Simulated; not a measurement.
BP (space group F-43m, No. 216): a calculation's input that goes back to an entry of the Crystallography Open Database (an earlier step may have relaxed or displaced it).

```yaml
crystal:
  lattice:
    - [4.52011, 0.00000, 0.00000]
    - [0.00000, 4.52011, 0.00000]
    - [0.00000, 0.00000, 4.52011]
  atoms:
    - { symbol: B, position: [0.00000, 0.00000, 0.00000] }
    - { symbol: P, position: [0.25000, 0.25000, 0.25000] }
    - { symbol: B, position: [0.00000, 0.50000, 0.50000] }
    - { symbol: P, position: [0.25000, 0.75000, 0.75000] }
    - { symbol: B, position: [0.50000, 0.00000, 0.50000] }
    - { symbol: P, position: [0.75000, 0.25000, 0.75000] }
    - { symbol: B, position: [0.50000, 0.50000, 0.00000] }
    - { symbol: P, position: [0.75000, 0.75000, 0.25000] }
```

Describe the stacking along [111], with columns A (0, 0), B (1/3, 2/3), C (2/3, 1/3) of the hexagonal mesh spanned by (a − b)/2 and (b − c)/2.

B(A) – P(A) – B(B) – P(B) – B(C) – P(C) (six layers in 7.83 Å).

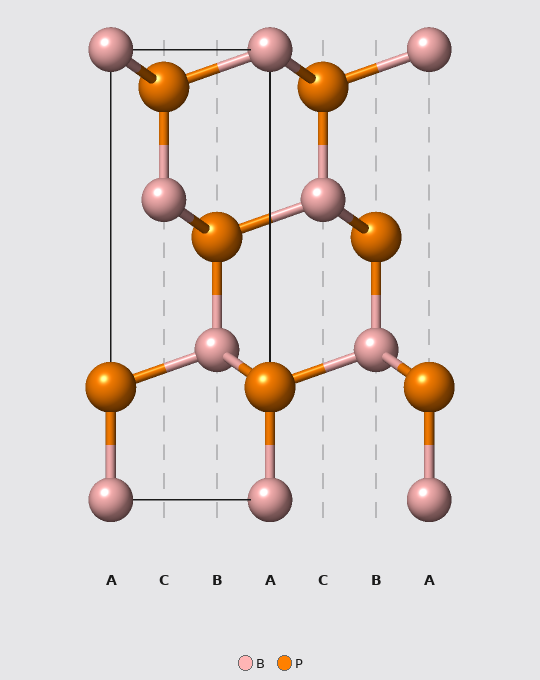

Projection along an edge of the hexagonal mesh, stacking direction [111] upwards. The dashed lines mark the three columns A (0, 0), B (1/3, 2/3) and C (2/3, 1/3). The box is the hexagonal cell of the face-centred cubic lattice. The sequence starts with the first layer at or above the cell's origin.

Timing: the PBEsol single point behind this (2 atoms in its input) took 2.8 s of wall time on 4 threads (processor not recorded). Command: `dft run input.yaml --threads 4 --pin off --max-ram 4096MiB --backend cpu --events-out ev --progress --plain --runs-dir out`. The program was a development build.
